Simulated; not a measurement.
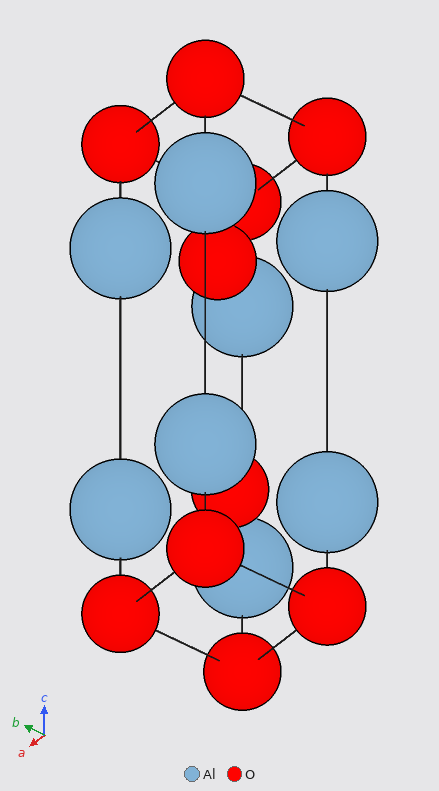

Drawn in the spheres-only manner and seen from a general direction. Atoms at the boundary of the conventional unit cell (the box) are drawn once for each face, edge or corner they touch.

Al$_{2}$O$_{3}$, space group P-3m1 (No. 164), a = 2.90 Å, b = 2.90 Å, c = 6.97 Å, α = 90.00°, β = 90.00°, γ = 120.00°.

Electronic-structure method: DFT r2SCAN, scalar-relativistic, plane waves, PAW. Parameters: a basis cut at 500 eV, k-grid 12×12×4, Gaussian smearing of 0.05 eV, no spin polarisation.

### What is the electronic character?

An insulator at this level, with a gap of 4.70 eV on the k-mesh (the true edges may lie between mesh points, so the gap can be somewhat smaller).

### Would the cell expand or shrink if it could?

The computed pressure is 33.1 GPa (compressed: it would expand). The stress isn't hydrostatic: its largest component is 60.2 GPa in size.

Origin of the cell: a structure listed in the Materials Project. The cell was then strained or its atoms displaced on purpose. An electronic-structure calculation with the program was run on it.

At this level of theory the run's own cell isn't at rest (compressed, at 33 GPa and force components up to 4.3 eV/Å), so its distances can differ from those at equilibrium, the more so the softer the solid.

Run time: the r2SCAN single point behind this (5 atoms in its input) took 8.6 s of wall time on one thread of Intel Xeon at 2.7 GHz, with a peak memory of 0.5 GiB. Command: `dft run input.yaml --threads 1 --pin off --max-ram 2560MiB --backend cpu --events-out ev --progress --plain --runs-dir out`. The host was shared with other jobs. The program was a development build.
